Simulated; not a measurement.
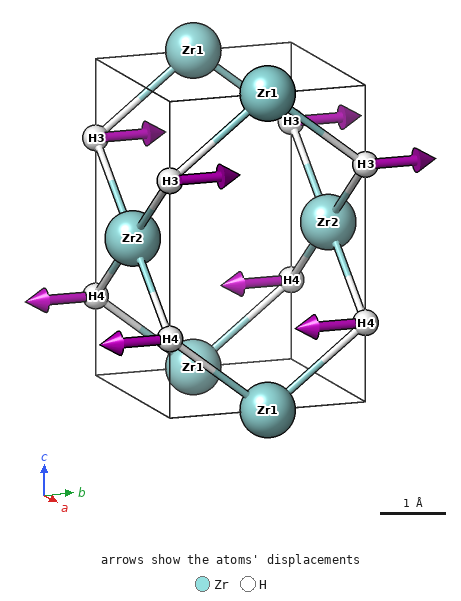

Lattice vibrations of solid ZrH, at the zone centre. The optical levels lie at 140 (×2), 184, 1164 (×2), 1195, 1231 (×2), 1300 cm⁻¹. One mode is drawn. The purple arrows are the displacements of the atoms (eigenvector over the root of the mass), of arbitrary overall length and sign. Style: ball-and-stick. Shown: the cell of the calculation, slightly off an axis.

These are results of DFT PBE, scalar-relativistic, plane waves, PAW, not measurements. (plane-wave cutoff 420 eV; k-point mesh 14 × 14 × 10; occupations fermi dirac; smearing width 0.15 eV; no spin polarisation)

The frequencies depend somewhat on the k-mesh and the smearing.

Question: To which level does it belong?

Answer: The level at 1231 cm⁻¹. This is the E_g mode (doubly degenerate; one member of the set is drawn), optical level 5 of 6, counted from below, Raman-active by symmetry. The Zr atoms stay at rest; all motion is along b; atoms of one kind move against one another, with no net shift of their sublattice; it stretches the shortest H–Zr bonds (2.05 Å).

Timing: the PBE phonon run behind this took 12 min on one thread of Arm Neoverse V1, with a peak memory of 1.2 GiB. Command: `dft run input.yaml --threads 1 --pin off --max-ram 2560MiB --backend cpu --events-out ev --progress --plain --runs-dir out`. The host was shared with other jobs. The program was a development build.
